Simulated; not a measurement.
InAs, space group P6_3mc (No. 186), a = 4.295 Å, b = 4.295 Å, c = 7.058 Å, α = 90.00°, β = 90.00°, γ = 120.00°

```
site  Wyckoff       x       y       z
  In       2b  0.6667  0.3333  0.5006
  As       2b  0.6667  0.3333  0.8749
```

Source: the geometry relaxed with the program, DFT PBEsol, scalar-relativistic, plane waves, PAW.

Question: Describe the coordination of In.

Answer: InAs4: an essentially ideal tetrahedron (coordination number 4, S = 0.00; next best see-saw, S = 9.7). Bonds: 3 × In–As 2.63 Å and 1 × In–As 2.64 Å. The next neighbour, not counted, lies at 4.29 Å.

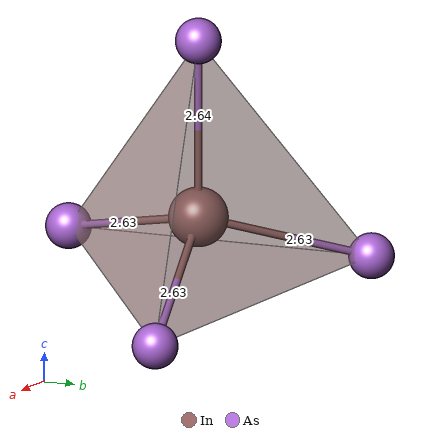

The polyhedron about In. Continuous shape measures are computed against ideal polyhedra (0 is ideal; above about 3 the distortion is strong).

Cost: a run of the PBEsol cell relaxation behind this (4 atoms in its input) took 1.7 min (wall time) on one thread of AMD EPYC 7R43 (Zen 3), with a peak memory of 0.56 GiB. The host was shared with other jobs. The program was a development build.
